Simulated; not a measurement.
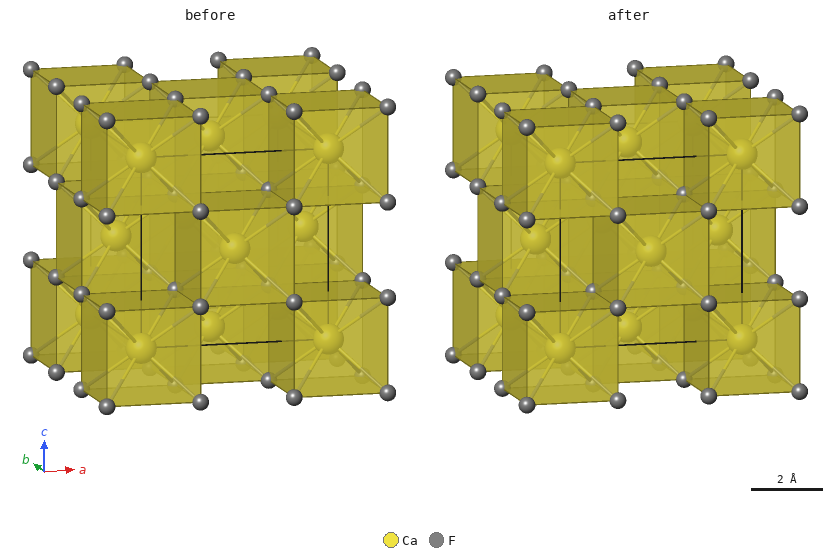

Left: a symmetric starting cell of CaF2. Right: the same structure after one change, at the same scale. Style: polyhedral. Shown: the conventional cell (4 times the calculation's cell), slightly off an axis. Lengths and directions refer to the drawn axes.

Theory: DFT r2SCAN, scalar-relativistic, plane waves, PAW. Set-up: plane-wave cutoff 500 eV; k-point mesh 8 × 8 × 8; occupations gaussian; smearing width 0.02 eV; no spin polarisation.

> Which change leads from the left to the right?

All lengths are scaled by −2.9 % (volume −8.4 %), the atoms keeping their fractional coordinates. No relaxation follows. The starting cell wasn't computed here and needn't be at equilibrium, so the pressure needn't be due to the change alone.

> How do the computed properties respond?

The pressure is 8.0 GPa (not all of it need come from the change, since the unchanged cell can be under pressure at this level too). All forces vanish by symmetry. Some distances before and after: Ca–F 2.365 → 2.297 Å. The space group stays Fm-3m (No. 225).

Run time: the r2SCAN single point behind this (3 atoms in its input) took 4.9 s on one thread (processor not recorded). The command was `dft run input.yaml --threads 1 --pin off --max-ram 1331MiB --backend cpu --events-out ev --progress --plain --runs-dir out`. The program was a development build.
